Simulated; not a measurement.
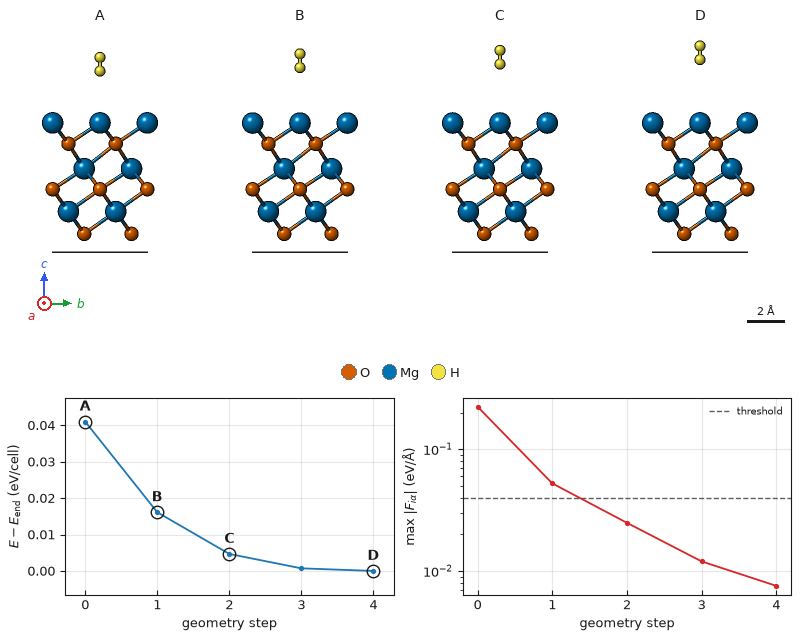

Frames of a constrained relaxation of a slab of composition Mg₆HO₆ (cut from the Fm-3m phase), marked on the history of the run. The picture is a ball-and-stick view of the cell of the calculation, outlined in the plane, without the vacuum (origin shifted), seen along the a axis.

Case: 1 H2 a cell, upright, over a top Mg site. The slab is the (1 1 1) face of MgO with H2 on it. 12 atoms are held fixed.

Level of theory: DFT PBE+D3(BJ), scalar-relativistic, plane waves, PAW.

The input:
```yaml
crystal:
  lattice:
    - [5.9506164706, 0.0, 0.0]
    - [-2.9753082353, 5.1533850317, 0.0]
    - [0.0, 0.0, 24.8233225033]
  atoms:
    - { symbol: O, position: [0.1666666667, 0.3333333333, 0.3222775677] }
    - { symbol: O, position: [0.1666666667, 0.8333333333, 0.3222775677] }
    - { symbol: O, position: [0.6666666667, 0.3333333333, 0.3222775677] }
    - { symbol: O, position: [0.6666666667, 0.8333333333, 0.3222775677] }
    - { symbol: Mg, position: [0.3333333333, 0.1666666667, 0.3712099578] }
    - { symbol: Mg, position: [0.3333333333, 0.6666666667, 0.3712099578] }
    - { symbol: Mg, position: [0.8333333333, 0.1666666667, 0.3712099578] }
    - { symbol: Mg, position: [0.8333333333, 0.6666666667, 0.3712099578] }
    - { symbol: O, position: [0.5, 0.5, 0.4201423479] }
    - { symbol: O, position: [0.5, 0.0, 0.4201423479] }
    - { symbol: O, position: [0.0, 0.5, 0.4201423479] }
    - { symbol: O, position: [0.0, 0.0, 0.4201423479] }
    - { symbol: Mg, position: [0.6666666667, 0.3333333333, 0.4652484622] }
    - { symbol: Mg, position: [0.6666666667, 0.8333333333, 0.4652484622] }
    - { symbol: Mg, position: [0.1666666667, 0.3333333333, 0.4652484622] }
    - { symbol: Mg, position: [0.1666666667, 0.8333333333, 0.4652484622] }
    - { symbol: O, position: [0.8333333333, 0.6666666667, 0.5200169952] }
    - { symbol: O, position: [0.8333333333, 0.1666666667, 0.5200169952] }
    - { symbol: O, position: [0.3333333333, 0.6666666667, 0.5200169952] }
    - { symbol: O, position: [0.3333333333, 0.1666666667, 0.5200169952] }
    - { symbol: Mg, position: [0.0, 0.5, 0.5657348909] }
    - { symbol: Mg, position: [0.0, 0.0, 0.5657348909] }
    - { symbol: Mg, position: [0.5, 0.5, 0.5657348909] }
    - { symbol: Mg, position: [0.5, 0.0, 0.5657348909] }
    - { symbol: H, position: [0.5, 0.0, 0.6793377335] }
    - { symbol: H, position: [0.5, 0.0, 0.7095512555] }
basis:
  ecutwfc: 420
kpoints:
  mp_grid: { grid: [3, 3, 1] }
hamiltonian:
  xc: pbe
  dispersion: d3bj
scf:
  occupations: { method: gaussian, width: 0.05 }
output:
  forces: true
  eigenvalues: true
relax:
  adjacent_minimum: "off"
  f_tol: 0.04
  max_steps: 100
  constraints: [{ sites: [0, 1, 2, 3, 4, 5, 6, 7, 8, 9, 10, 11] }]
efield:
  axis: 3
  dipole_correction: true
  ramp_width: 0.04
```

Run as
```bash
dft run input.yaml --threads 4 --pin off --max-ram 10240MiB --backend cpu --events-out ev --progress --plain --runs-dir out
```

Question: What happens along the run?

Answer: Over 4 geometry steps the energy falls by 41.0 meV per cell of the calculation. The largest force component left free by the constraints goes from 0.22 to 0.0076 eV/Å. The largest moves, 0.62 Å, are those of H25 and H26. H26 goes along the normal (+c). By element the largest moves are H 0.62 Å, Mg 0.01 Å. O stays in place. The lattice vectors keep their values. From step 0 to 1: H atoms move most (0.19 Å), energy −24.9 meV per cell of the calculation. From step 1 to 2: H atoms move most (0.19 Å), energy −11.4 meV per cell of the calculation. From step 2 to 4: H atoms move most (0.24 Å), energy −4.7 meV per cell of the calculation.

Limits of the set-up: the periodic images lie only 6.0 Å apart, so the values are limited by the cell's size.

Run time: the PBE+D3(BJ) relaxation behind this (26 atoms in its input) took 60 s on 4 threads of Arm Neoverse V1, with a peak memory of 1.4 GiB. The host was shared, so the time is rough. The program was a development build.
